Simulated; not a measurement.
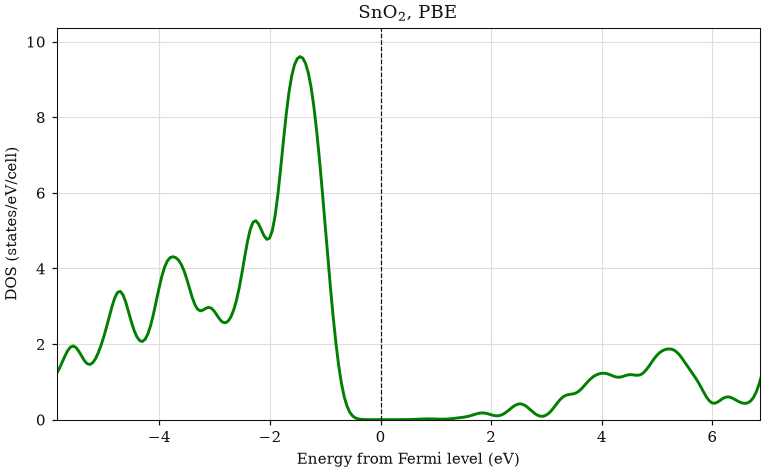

Density of states of SnO2, space group I4_1/amd, 6 atoms in the cell. DFT, PBE, plane waves, PAW, no spin polarisation, 6×6×6 k mesh. Energies are counted from the Fermi level, put mid-gap where there is a gap. The curve is built from the levels of the k mesh with Gaussians 0.4 eV wide, which also blur the band edges.

There is a gap; over the k points computed it is 1.72 eV (indirect; the smallest direct gap is 2.10 eV). Within the window shown, the tallest peak of the filled states lies 0.6 eV under the valence-band top, at about 9.6 states per eV and cell.

The cell is at 7 GPa in this functional.

Time and hardware: the PBE single point behind this (6 atoms in its input) took 4.6 s (wall time) on 4 threads of Intel Xeon at 2.5 GHz (Skylake/Cascade Lake). The host was shared, so the time is rough. The program was a development build.
